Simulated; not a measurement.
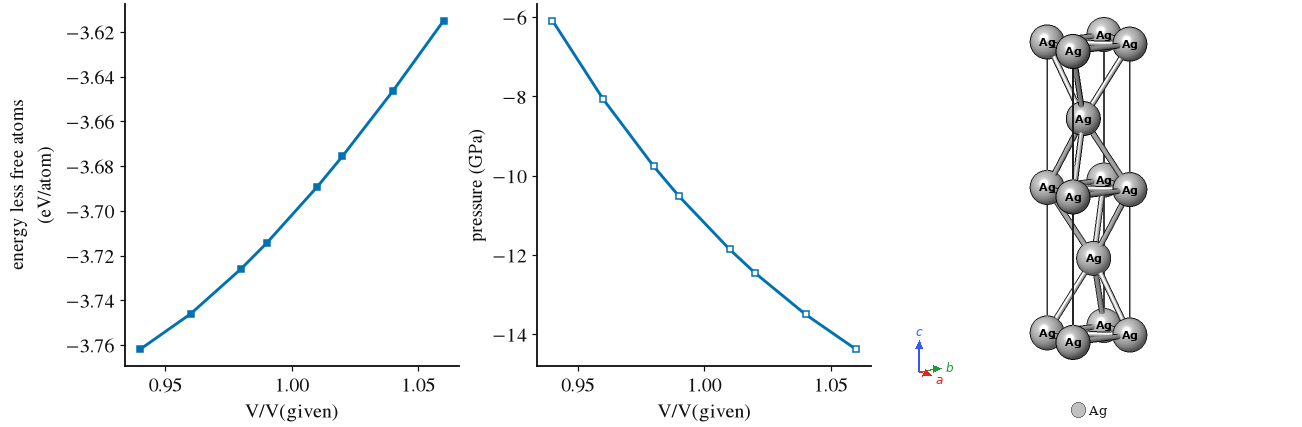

**Figure.** Energy less free atoms and pressure against V/V(given) for Ag, space group P6_3/mmc (No. 194). The conventional cell is drawn beside the plot.

V(given) is 18.04 Å³/atom.

The energy less free atoms rises from −3.7620 eV/atom at V/V(given) 0.94 to −3.6149 eV/atom at 1.06. The pressure falls from −6.085 GPa at V/V(given) 0.94 to −14.385 GPa at 1.06.

Calculation: periodic Kohn-Sham DFT of a crystal at fixed atoms, scaled to the stated factor times the given cell; pressure positive in compression, energy less spherical unpolarised free atoms. Level: LDA.

method all-electron LAPW; relativity scalar; k mesh 14×14×4; occupations Fermi–Dirac; smearing width 0.08 eV; basis error target 0.5 (meV/atom); nucleus Gaussian.

The given structure:
```
Ag
1.0
     2.88620    0.00000    0.00000
    -1.44310    2.49950    0.00000
     0.00000    0.00000   10.00000
Ag
4
Direct
  0.33333 0.66667 0.25000
  0.66667 0.33333 0.75000
  0.00000 0.00000 0.00000
  0.00000 0.00000 0.50000
```

Note: the volumes run don't bracket the minimum of the energy, so any equilibrium value is extrapolated; the atomic fractions, and in a volume scan the shape, are frozen while scaling, which makes layered, chain and framework solids too stiff.

Cost: 8 timed runs behind this (inputs of 4 atoms) took 65 s to 1.7 min of wall time each (median 67 s), on one thread of Arm Neoverse V2. Launch command: `dft run input.yaml --threads 1 --pin off --max-ram 6144MiB --backend cpu --events-out ev --progress --plain --runs-dir out`. The hosts were shared with other jobs. The program was a development build.
